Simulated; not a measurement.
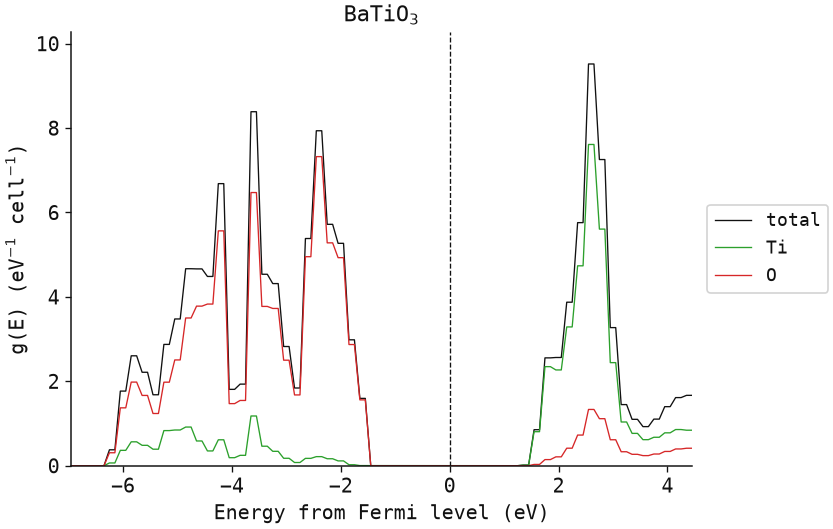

Density of states of BaTiO₃, space group P4mm, 5 atoms in the cell (a = 4.000 Å, c = 4.018 Å (tetragonal axes)). PBEsol, Ti d U = 8 eV, all-electron LAPW, no spin polarisation, no spin-orbit coupling, 7×7×7 k mesh in the self-consistent step, Fermi-Dirac smearing of 0.05 eV. Energies are counted from the Fermi level. The partial curves are projected on atomic shells.

There is a gap; over the k points computed it is 2.89 eV. By projected weight, the top eV of the valence band is O almost alone; the bottom eV of the conduction band is Ti (89 %).

The density of states comes from the program's own step for it, whose mesh and broadening can differ from those of the self-consistent step. U is the effective U less J, on atomic orbitals that reach past the spheres.

Timing: the run behind this (5 atoms in its input) took 33 s of wall time on 4 threads of Intel Xeon Platinum 8259CL (Skylake/Cascade Lake), with a peak memory of 0.74 GiB. The host was shared, so the time is rough. The program was a development build.
